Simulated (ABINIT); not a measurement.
## Single-point calculation of Si

The run: single-point calculation of Si (P6₃/mmc, 4 atoms in the cell). Method and program: Kohn-Sham DFT of a periodic cell, PBEsol, PseudoDojo NC SR PBEsol v0.4.1 standard, no spin polarisation (ABINIT 10.8.3).

The structure derives from a Materials Project entry.

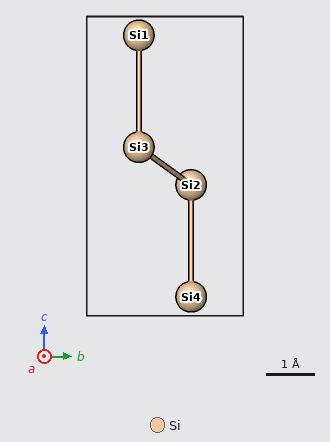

The structure as given in the input (ball-and-stick view of the cell of the calculation, along the a axis; atoms are numbered from 1 in the order of the input).

Input:
```
# Pseudopotentials
pp_dirpath "./"
pseudos "Si.upf"

# Structure
acell 7.2401406968 7.240140697 11.9669212312
rprim
     1.0000000000     0.0000000000     0.0000000000
    -0.5000000000     0.8660254038     0.0000000000
     0.0000000000     0.0000000000     1.0000000000
ntypat 1
znucl 14
natom 4
typat 1 1 1 1
xcart
     1.9156587304     1.1060060835     5.9336066543
    -0.0000000002     2.2120121673     2.7672956542
     1.9156587304     1.1060060835     3.5653263460
    -0.0000000002     2.2120121673     0.3990153459 Angstrom

# Plane-wave basis
ecut 380.959407 eV

# k points
kptopt 1
ngkpt 6 6 3
nshiftk 1
shiftk 0.0 0.0 0.0

# Exchange and correlation
ixc -116133

# Bands and occupations
nband 12
occopt 3
tsmear 0.00183747

# SCF cycle
nstep 100
tolvrs 1.0e-10

# Output
iomode 3
prtwf 0
prtden 0
prteig 0
prtebands 0
enunit 2
```

Machine: 1 thread of Arm Neoverse V1, 24 GiB of memory available, shared host.

Run as:
```bash
abinit run.abi > log 2>&1
```

What the program printed:
```
.Version 10.8.3 of ABINIT
 Symmetries : space group P6_3/m m c (#194); Bravais hP (primitive hexag.)
================================================================================
 Values of the parameters that define the memory need of the present run
     intxc =       0    ionmov =       0      iscf =       7    lmnmax =       6
     lnmax =       6     mgfft =      45  mpssoang =       3    mqgrid =    3001
     natom =       4  nloc_mem =       1    nspden =       1   nspinor =       1
    nsppol =       1      nsym =      24    n1xccc =    2501    ntypat =       1
    occopt =       3   xclevel =       2
       mpw =        1386          nfft =       32805          nkpt =          14
================================================================================
================================================================================

--------------------------------------------------------------------------------
------------- Echo of variables that govern the present computation ------------
--------------------------------------------------------------------------------
 -outvars: echo values of preprocessed input variables --------
            acell      7.2401406968E+00  7.2401406970E+00  1.1966921231E+01 Bohr
              amu      2.80855000E+01
             ecut      1.40000000E+01 Hartree
           enunit           2
              ixc     -116133
         kptrlatt        6    0    0      0    6    0      0    0    3
          kptrlen      3.59007637E+01
            natom           4
            nband          12
            ngfft          27      27      45
             nkpt          14
            nstep         100
             nsym          24
           ntypat           1
           occopt           3
           prtden           0
        prtebands           0
           prteig           0
            prtwf           0
            rprim      1.0000000000E+00  0.0000000000E+00  0.0000000000E+00
                      -5.0000000000E-01  8.6602540380E-01  0.0000000000E+00
                       0.0000000000E+00  0.0000000000E+00  1.0000000000E+00
          spgroup         194
           tolvrs      1.00000000E-10
           tsmear      1.83747000E-03 Hartree
            typat      1  1  1  1
           xangst      1.9156587296E+00  1.1060060840E+00  5.9336066532E+00
                       6.2150119232E-10  2.2120121668E+00  2.7672956553E+00
                       1.9156587296E+00  1.1060060840E+00  3.5653263449E+00
                       6.2150119232E-10  2.2120121668E+00  3.9901534697E-01
            xcart      3.6200703496E+00  2.0900485923E+00  1.1212891513E+01
                       1.1744670404E-09  4.1800971825E+00  5.2294308979E+00
                       3.6200703496E+00  2.0900485923E+00  6.7374903414E+00
                       1.1744670404E-09  4.1800971825E+00  7.5402972580E-01
             xred      6.6666666700E-01  3.3333333366E-01  9.3699050047E-01
                       3.3333333367E-01  6.6666666699E-01  4.3699050047E-01
                       6.6666666700E-01  3.3333333366E-01  5.6300950021E-01
                       3.3333333367E-01  6.6666666699E-01  6.3009500208E-02
            znucl       14.00000

================================================================================

 chkinp: Checking input parameters for consistency.

================================================================================
== DATASET  1 ==================================================================

--- !DatasetInfo
iteration_state: {dtset: 1, }
dimensions: {natom: 4, nkpt: 14, mband: 12, nsppol: 1, nspinor: 1, nspden: 1, mpw: 1386, }
cutoff_energies: {ecut:  14.0, pawecutdg:  -1.0, }
electrons: {nelect:   1.60000000E+01, charge:   0.00000000E+00, occopt:   3.00000000E+00, tsmear:   1.83747000E-03, }
meta: {optdriver: 0, ionmov: 0, optcell: 0, iscf: 7, paral_kgb: 0, }
...

 Real(R)+Recip(G) space primitive vectors, cartesian coordinates (Bohr,Bohr^-1):
 R(1)=  7.2401407  0.0000000  0.0000000  G(1)=  0.1381189  0.0797430  0.0000000
 R(2)= -3.6200703  6.2701458  0.0000000  G(2)=  0.0000000  0.1594859  0.0000000
 R(3)=  0.0000000  0.0000000 11.9669212  G(3)=  0.0000000  0.0000000  0.0835637
 Unit cell volume ucvol=  5.4325918E+02 bohr^3
 Angles (23,13,12)=  9.00000000E+01  9.00000000E+01  1.20000000E+02 degrees

 getcut: wavevector=  0.0000  0.0000  0.0000  ngfft=  27  27  45
         ecut(hartree)=     14.000   => boxcut(ratio)=   2.13415

--- Pseudopotential description ------------------------------------------------
- pspini: atom type   1  psp file is ./Si.upf
12 -116133 2 -1 1510                          pspcod,pspxc,lmax,lloc,mmax
     nproj     2     2     2

   5.03339942E+02                                ecore*ucvol(ha*bohr**3)
--------------------------------------------------------------------------------

================================================================================

--- !BeginCycle
iteration_state: {dtset: 1, }
solver: {iscf: 7, nstep: 100, nline: 4, wfoptalg: 0, }
tolerances: {tolvrs: 1.00E-10, }
...

     iter   Etot(hartree)      deltaE(h)  residm     vres2
 ETOT  1  -16.913251886647    -1.691E+01 1.168E-02 1.038E+01
 ETOT  2  -16.922770510954    -9.519E-03 6.890E-03 3.538E-01
 ETOT  3  -16.922879642908    -1.091E-04 6.479E-04 1.566E-02
 ETOT  4  -16.922882227832    -2.585E-06 4.677E-04 4.117E-04
 ETOT  5  -16.922882282482    -5.465E-08 1.476E-04 4.291E-06
 ETOT  6  -16.922882283098    -6.160E-10 2.047E-04 5.424E-08
 ETOT  7  -16.922882283110    -1.123E-11 1.174E-04 1.739E-09
 ETOT  8  -16.922882283110    -4.512E-13 8.111E-05 3.418E-11

 At SCF step    8       vres2   =  3.42E-11 < tolvrs=  1.00E-10 =>converged.

 Cartesian components of stress tensor (hartree/bohr^3)
  sigma(1 1)=  1.67888065E-05  sigma(3 2)=  0.00000000E+00
  sigma(2 2)=  1.67888064E-05  sigma(3 1)=  0.00000000E+00
  sigma(3 3)=  2.00996061E-05  sigma(2 1)=  2.74673460E-14

--- !ResultsGS
iteration_state: {dtset: 1, }
comment   : Summary of ground state results
lattice_vectors:
- [  7.2401407,   0.0000000,   0.0000000, ]
- [ -3.6200703,   6.2701458,   0.0000000, ]
- [  0.0000000,   0.0000000,  11.9669212, ]
lattice_lengths: [   7.24014,    7.24014,   11.96692, ]
lattice_angles: [ 90.000,  90.000, 120.000, ] # degrees, (23, 13, 12)
lattice_volume:   5.4325918E+02
convergence: {deltae: -4.512E-13, res2:  3.418E-11, residm:  8.111E-05, diffor: null, }
etotal    :  -1.69228823E+01
entropy   :   0.00000000E+00
fermie    :   1.82052563E-01
cartesian_stress_tensor: # hartree/bohr^3
- [  1.67888065E-05,   2.74673460E-14,   0.00000000E+00, ]
- [  2.74673460E-14,   1.67888064E-05,   0.00000000E+00, ]
- [  0.00000000E+00,   0.00000000E+00,   2.00996061E-05, ]
pressure_GPa:  -5.2641E-01
xred      :
- [  6.6667E-01,   3.3333E-01,   9.3699E-01, Si]
- [  3.3333E-01,   6.6667E-01,   4.3699E-01, Si]
- [  6.6667E-01,   3.3333E-01,   5.6301E-01, Si]
- [  3.3333E-01,   6.6667E-01,   6.3010E-02, Si]
cartesian_forces: # hartree/bohr
- [ -1.85952548E-28,  -2.79135360E-28,   2.31911810E-04, ]
- [  2.60333567E-28,   1.50303655E-28,   2.31911810E-04, ]
- [ -1.85952548E-28,   2.36191458E-28,  -2.31911810E-04, ]
- [  1.11571529E-28,  -1.07359754E-28,  -2.31911810E-04, ]
force_length_stats: {min:   2.31911810E-04, max:   2.31911810E-04, mean:   2.31911810E-04, }
...

 Integrated electronic density in atomic spheres:
 ------------------------------------------------
 Atom  Sphere_radius  Integrated_density
    1        2.00000          1.77552851
    2        2.00000          1.76249960
    3        2.00000          1.76249960
    4        2.00000          1.77552851
================================================================================

 ----iterations are completed or convergence reached----

 Mean square residual over all n,k,spin=   11.885E-07; max=  81.111E-06
 reduced coordinates (array xred) for    4 atoms
       0.666666667001      0.333333333659      0.936990500467
       0.333333333668      0.666666666993      0.436990500467
       0.666666667001      0.333333333659      0.563009500208
       0.333333333668      0.666666666993      0.063009500208
 rms dE/dt=  1.6023E-03; max dE/dt=  2.7753E-03; dE/dt below (all hartree)
    1       0.000000000000      0.000000000000     -0.002775270360
    2      -0.000000000000      0.000000000000     -0.002775270360
    3       0.000000000000     -0.000000000000      0.002775270360
    4      -0.000000000000      0.000000000000      0.002775270360

 cartesian coordinates (angstrom) at end:
    1      1.91565872957850     1.10600608396049     5.93360665323155
    2      0.00000000062150     2.21201216683951     2.76729565526845
    3      1.91565872957850     1.10600608396049     3.56532634493155
    4      0.00000000062150     2.21201216683951     0.39901534696845

 cartesian forces (hartree/bohr) at end:
    1     -0.00000000000000    -0.00000000000000     0.00023191180980
    2      0.00000000000000     0.00000000000000     0.00023191180980
    3     -0.00000000000000     0.00000000000000    -0.00023191180980
    4      0.00000000000000    -0.00000000000000    -0.00023191180980
 frms,max,avg= 1.3389435E-04 2.3191181E-04   0.000E+00  0.000E+00  0.000E+00 h/b

 cartesian forces (eV/Angstrom) at end:
    1     -0.00000000000000    -0.00000000000000     0.01192538473994
    2      0.00000000000000     0.00000000000000     0.01192538473994
    3     -0.00000000000000     0.00000000000000    -0.01192538473994
    4      0.00000000000000    -0.00000000000000    -0.01192538473994
 frms,max,avg= 6.8851241E-03 1.1925385E-02   0.000E+00  0.000E+00  0.000E+00 e/A
 length scales=  7.240140696800  7.240140697000 11.966921231200 bohr
              =  3.831317457879  3.831317457985  6.332621995926 angstroms
 Fermi (or HOMO) energy (hartree) =   0.18205   Average Vxc (hartree)=  -0.34511
 Eigenvalues (hartree) for nkpt=  14  k points:
 kpt#   1, nband= 12, wtk=  0.00926, kpt=  0.0000  0.0000  0.0000 (reduced coord)
  -0.27252   -0.18803   -0.09027    0.12065    0.12065    0.16380    0.17693    0.17693
   0.21158    0.24833    0.24833    0.26075
      occupation numbers for kpt#   1
   2.00000    2.00000    2.00000    2.00000    2.00000    1.99990    1.88375    1.88375
   0.00000    0.00000    0.00000    0.00000
 prteigrs : prtvol=0 or 1, do not print more k-points.

 Fermi (or HOMO) energy (eV) =   4.95390   Average Vxc (eV)=  -9.39103
 Eigenvalues (   eV  ) for nkpt=  14  k points:
 kpt#   1, nband= 12, wtk=  0.00926, kpt=  0.0000  0.0000  0.0000 (reduced coord)
  -7.41559   -5.11643   -2.45631    3.28298    3.28298    4.45724    4.81464    4.81464
   5.75736    6.75728    6.75728    7.09542
 prteigrs : prtvol=0 or 1, do not print more k-points.

--- !EnergyTerms
iteration_state     : {dtset: 1, }
comment             : Components of total free energy in Hartree
kinetic             :  6.11283994819362E+00
hartree             :  1.10329464616995E+00
xc                  : -6.14391983119625E+00
Ewald energy        : -1.67450768353766E+01
psp_core            :  9.26518977473114E-01
local_psp           : -4.65144068728731E+00
non_local_psp       :  2.47493385865821E+00
internal            : -1.69228499233652E+01
'-kT*entropy'       : -3.23597447705798E-05
total_energy        : -1.69228822831100E+01
total_energy_eV     : -4.60495086200975E+02
band_energy         : -3.04417392593250E-01
...

 Cartesian components of stress tensor (hartree/bohr^3)
  sigma(1 1)=  1.67888065E-05  sigma(3 2)=  0.00000000E+00
  sigma(2 2)=  1.67888064E-05  sigma(3 1)=  0.00000000E+00
  sigma(3 3)=  2.00996061E-05  sigma(2 1)=  2.74673460E-14

-Cartesian components of stress tensor (GPa)         [Pressure= -5.2641E-01 GPa]
- sigma(1 1)=  4.93943741E-01  sigma(3 2)=  0.00000000E+00
- sigma(2 2)=  4.93943737E-01  sigma(3 1)=  0.00000000E+00
- sigma(3 3)=  5.91350828E-01  sigma(2 1)=  8.08117220E-10

== END DATASET(S) ==============================================================
================================================================================

 -outvars: echo values of variables after computation  --------
            acell      7.2401406968E+00  7.2401406970E+00  1.1966921231E+01 Bohr
           etotal     -1.6922882283E+01
            fcart     -1.8595254816E-28 -2.7913535970E-28  2.3191180980E-04
                       2.6033356742E-28  1.5030365523E-28  2.3191180980E-04
                      -1.8595254816E-28  2.3619145820E-28 -2.3191180980E-04
                       1.1157152889E-28 -1.0735975373E-28 -2.3191180980E-04
            rprim      1.0000000000E+00  0.0000000000E+00  0.0000000000E+00
                      -5.0000000000E-01  8.6602540380E-01  0.0000000000E+00
                       0.0000000000E+00  0.0000000000E+00  1.0000000000E+00
           strten      1.6788806525E-05  1.6788806368E-05  2.0099606117E-05
                       0.0000000000E+00  0.0000000000E+00  2.7467346002E-14
           xangst      1.9156587296E+00  1.1060060840E+00  5.9336066532E+00
                       6.2150119232E-10  2.2120121668E+00  2.7672956553E+00
                       1.9156587296E+00  1.1060060840E+00  3.5653263449E+00
                       6.2150119232E-10  2.2120121668E+00  3.9901534697E-01
             xred      6.6666666700E-01  3.3333333366E-01  9.3699050047E-01
                       3.3333333367E-01  6.6666666699E-01  4.3699050047E-01
                       6.6666666700E-01  3.3333333366E-01  5.6300950021E-01
                       3.3333333367E-01  6.6666666699E-01  6.3009500208E-02
 Calculation completed.
```

Summary:

```csv
quantity,value
outcome,converged
space group (tolerance 0.01 Å),P6₃/mmc (194)
electrons treated,16
free energy,−460.4951 eV
Fermi energy,4.954 eV
gap on the k-point mesh,0.30 eV
pressure,−0.53 GPa
largest force (length of the vector),0.012 eV/Å
wall time,6.6 s
peak memory,0.06 GiB
```

Notes:

Points of doubt noted for this run: cutoff too low for stress.
